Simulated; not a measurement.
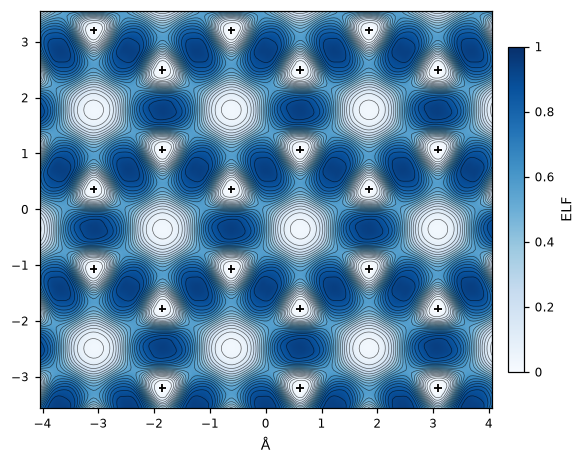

The electron localisation function on a plane through atoms (crosses mark nuclei in the plane).

These are results of an electronic-structure code, DFT, PBE, PAW with the program's default frozen-core files, scalar-relativistic, not measurements.

Candidates:
A. ZrOs, a = 3.26 Å, b = 3.26 Å, c = 3.26 Å, α = 90.00°, β = 90.00°, γ = 90.00°. Space group Pm-3m; computed pressure about 4 GPa in this cell; computed without spin polarisation.
B. BaTiO$_{3}$, a = 5.64 Å, b = 5.64 Å, c = 7.01 Å, α = 90.00°, β = 90.00°, γ = 120.00°. Space group R-3m; changed on purpose from its base cell (equal xy, yz and zx shear strains of +1 %, PAW files); computed without spin polarisation.
C. C, a = 2.47 Å, b = 2.47 Å, c = 33.56 Å, α = 90.00°, β = 90.00°, γ = 120.00°. Space group R-3m.

Question: Which candidate gave the map?

Answer: Candidate C: C on the (001) plane of the conventional cell, which holds C. C–C (1.43 Å): the ELF peaks at about 0.95 between the atoms.

Time and hardware: 3 timed runs behind this (inputs of 2 to 5 atoms) took 2.9 to 22 s of wall time each, on 1 to 2 threads of various Arm Neoverse and Intel Xeon processors. The hosts were shared, so the times are rough. The program was a development build.
